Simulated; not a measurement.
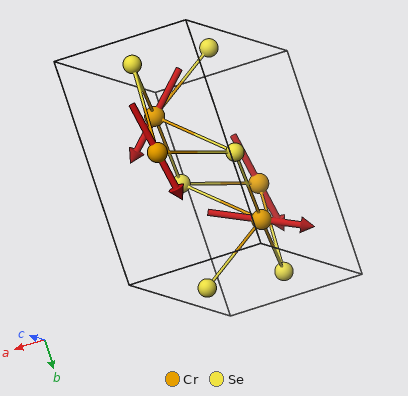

The structure above is drawn in ball-and-stick style and viewed from a general direction. The lines enclose the simulation cell; boundary atoms appear with their images. Arrows are the site magnetic moments above 0.25 μB (those induced on non-metal atoms are left out); longer means larger, in their computed directions (spin part only); red points roughly along the largest moment (counted as +), blue roughly against it and purple across it.

This is the state reached for Cr3Se4. Computational set-up: DFT, PAW plane waves, LDA, spin-orbit, a 420 eV plane-wave basis, k-points on a 5×3×3 grid, Fermi-Dirac smearing of 0.011 eV, spinor wavefunctions.

Question: How are the moments ordered?

Answer: Non-collinear with a net moment (within this cell). Site moments: 3 Cr 2.6 to 2.8 μB. The net spin moment of the whole cell is 6.5 μB, including what lies between the atoms and on sites without an arrow.

The structure is a structure as deposited in the Crystallography Open Database, scaled to 101.1 % of the listed volume; no relaxation was done. The program was used for an electronic-structure calculation on it.

At this level of theory the cell isn't at rest (stretched, at -7 GPa), so its distances can differ from those at equilibrium, the more so the softer the solid, and its magnetic state may change on relaxation.

The run behind this (7 atoms in its input) took 3.1 min (wall time) on 4 threads (processor not recorded). The program was a development build.
